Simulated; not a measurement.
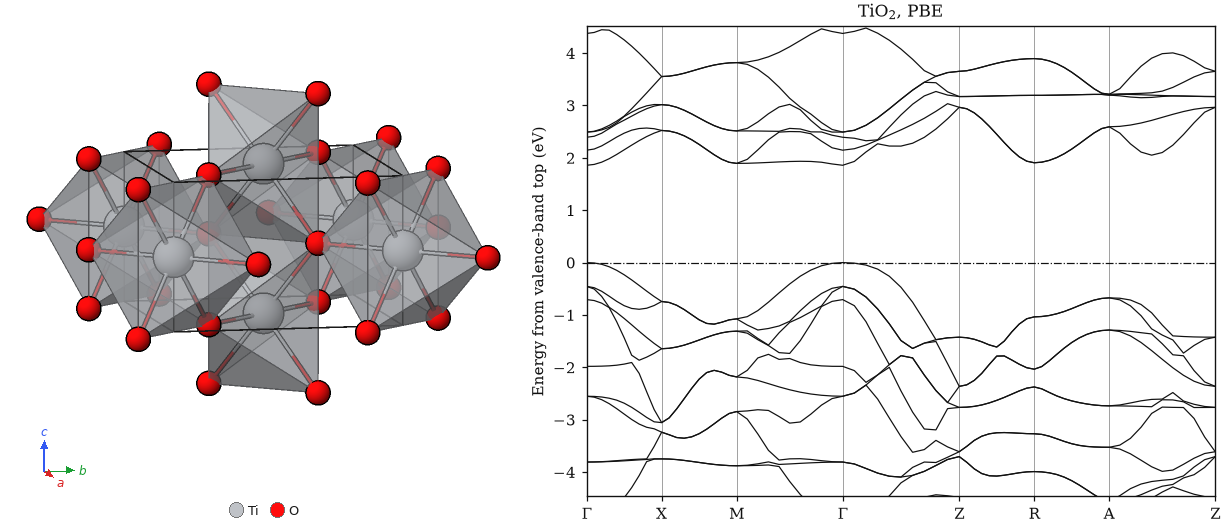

Band structure, beside the structure. Energies are counted from the top of the valence band. The path runs straight from each named point to the next.

Calculation on rutile TiO$_{2}$, space group P4_2/mnm (No. 136), 6 atoms in the cell; a = 4.600 Å, c = 2.959 Å (tetragonal axes).

PBE, all-electron LAPW, no spin polarisation, no spin-orbit coupling, 6×6×9 k mesh, Fermi-Dirac smearing of 0.05 eV.

> What does the band structure say about the gap?

The material is gapped. The gap along this path is 1.86 eV and direct: both edges lie at Γ. At M the lowest conduction band lies only 0.04 eV higher.

> What are the direct gaps at Z, M and R?

The direct gaps are 4.39 eV at Z, 2.97 eV at M and 2.94 eV at R.

> How many bands meet at the valence-band top?

The top valence level at Γ is a single band, not degenerate (spin aside).

> How much do the top valence band and the lowest conduction band disperse along the path?

The top valence band spans 1.6 eV and the lowest conduction band 1.1 eV.

LDA, GGA and most meta-GGA functionals understate gaps. The cell is at 4 GPa in this functional. The cell is a database's computed one.

Run time: the PBE band structure behind this (6 atoms in its input) took 9.6 s on 4 threads of AMD EPYC 9R45 (Zen 5), with a peak memory of 0.69 GiB. Launch command: `dft run input.yaml --threads 4 --pin off --max-ram 12288MiB --backend cpu --events-out ev --progress --plain --runs-dir out`. The host was shared, and the program was a development build.
